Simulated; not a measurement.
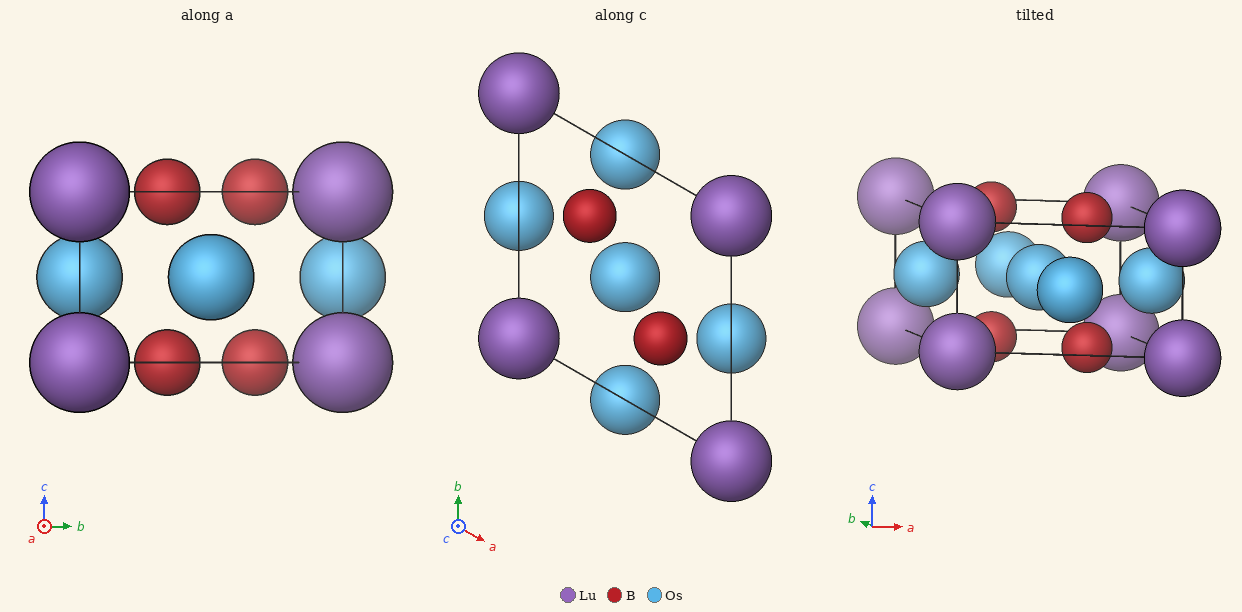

A spheres-only rendering, viewed along the a axis, along the c axis and slightly off an axis. Atoms at the boundary of the conventional unit cell (the box) are drawn once for each face, edge or corner they touch.

Question: Read off the composition.

Answer: LuB$_{2}$Os$_{3}$. The cell holds 1 Lu, 2 B, 3 Os, counting shared atoms by their share.

Question: Identify the Bravais lattice.

Answer: Primitive hexagonal.

Question: Space group?

Answer: P6/mmm (No. 191), with Lu on 1a, B on 2c and Os on 3g.

Question: What structure family is shown?

Answer: CeCo₃B₂ type.

The initial geometry was a structure as deposited in the Crystallography Open Database. Earlier steps of the study, as a rule a relaxation of our own, may have changed the cell and positions, so they can lie some per cent off the listed ones. It was run through an electronic-structure code as a DFT input.

Cost: the PBE single point behind this (6 atoms in its input) took 0.73 s (wall time) on 8 threads of Intel Xeon 6975P-C (Granite Rapids), with a peak memory of 0.58 GiB. The host was shared, and the program was a development build.
